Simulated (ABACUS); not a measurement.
**Geometry relaxation, with input and output: SiC (part 3 of 3)**

Continued. System: SiC (2 atoms in the cell). Method: Kohn-Sham DFT of a periodic cell, LDA-PW92, PseudoDojo NC SR 0.4.1 LDA stringent, no spin polarisation (ABACUS 3.10.1); cutoff 1115.67 eV, 8×8×8 k-mesh, fermi-dirac of 0.05 eV. The structure derives from an entry of the Crystallography Open Database.

Geometry of the input (Å; fractional positions):
```
0.0000  2.1790  2.1790
2.1790  0.0000  2.1790
2.1790  2.1790  0.0000
Si 0.0000  0.0000  0.0000
C  0.7500  0.7500  0.7500
```

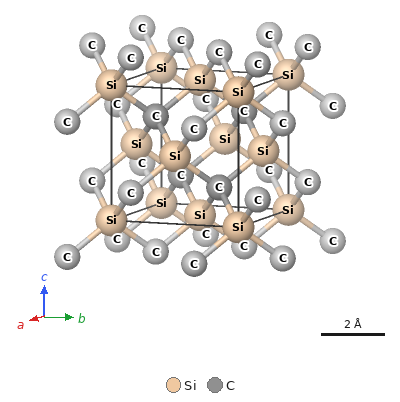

The starting structure (ball-and-stick view of the cell 4 times as large as that of the calculation, set on its symmetry axes, seen slightly off an axis; neighbours outside the cell are drawn fainter).

Results in brief

| quantity | value |
| --- | --- |
| outcome | converged |
| space group (tolerance 0.01 Å) | F-43m (216) |
| electrons treated | 8 |
| free energy | −280.7361 eV |
| Fermi energy | 10.199 eV |
| gap on the k-point mesh | 1.31 eV |
| pressure | 0.00 GPa |
| final volume | 20.23 Å³ |
| largest force (length of the vector) at the end | under 0.001 eV/Å |
| final cell | a = 3.058 Å, b = 3.058 Å, c = 3.058 Å, α = 60.00°, β = 60.00°, γ = 60.00° |

Hardware: 4 MPI ranks of AMD EPYC 9R45 (Zen 5). The host was shared with other jobs.
